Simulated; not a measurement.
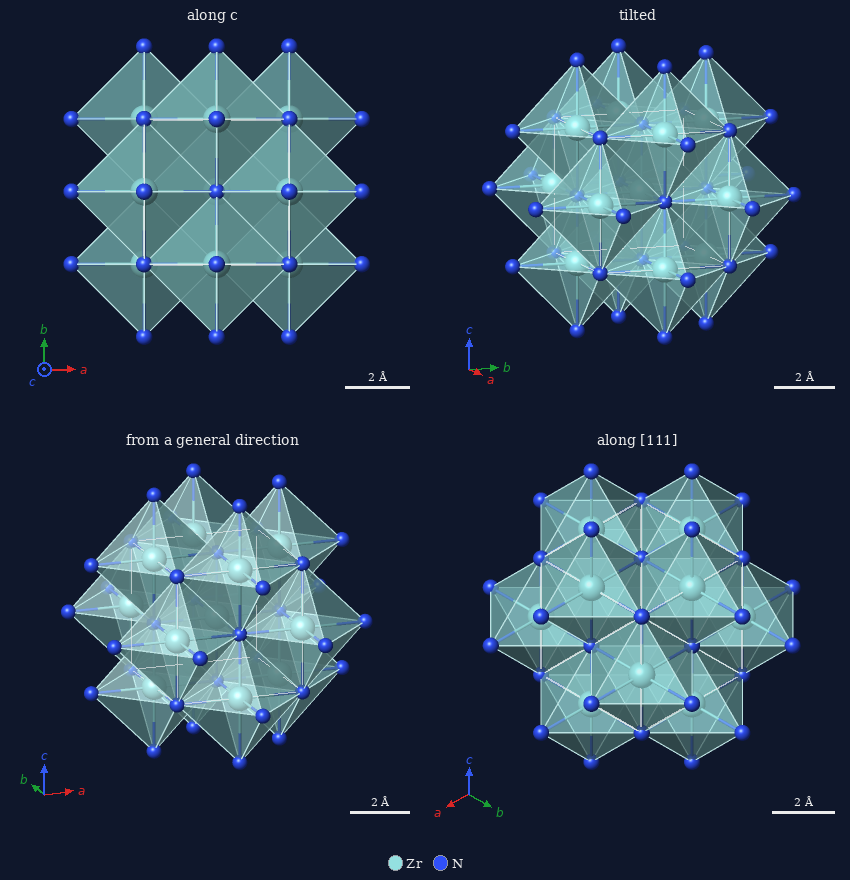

The image is a polyhedral drawing of a crystal, viewed along the c axis, slightly off an axis, from a general direction and along [111]. Atoms at the boundary of the conventional unit cell (the box) are drawn once for each face, edge or corner they touch. Some atoms of the next cells are drawn as well.

Counted as bonded: N–Zr up to 2.89 Å (cut-off distances).

The composition is ZrN.

### Which textbook structure type do you recognise?

Rock salt (NaCl type).

### Give the coordination environment of Zr.

Each Zr has six N in an octahedral arrangement at about 2.3 Å. Some metal-metal contacts may not be counted.

### Does the bonding give isolated units, chains, sheets or a framework?

The bonds build a three-dimensional framework.

### What are the polyhedra, and do they share corners, edges or faces?

The polyhedra are ZrN6 octahedra; they share corners and edges.

The structure comes from a structure listed in the Materials Project. Earlier steps of the study, as a rule a relaxation of our own, may have changed the cell and positions, so they can lie some per cent off the listed ones. An electronic-structure calculation with the program was run on it.

Cost: the PBE single point behind this (16 atoms in its input) took 7.6 s on 4 threads of AMD EPYC 7B13 (Zen 3), with a peak memory of 0.96 GiB. Command: `dft run input.yaml --threads 4 --pin off --max-ram 10240MiB --backend cpu --events-out ev --progress --plain --runs-dir out`. The host was shared with other jobs. The program was a development build.
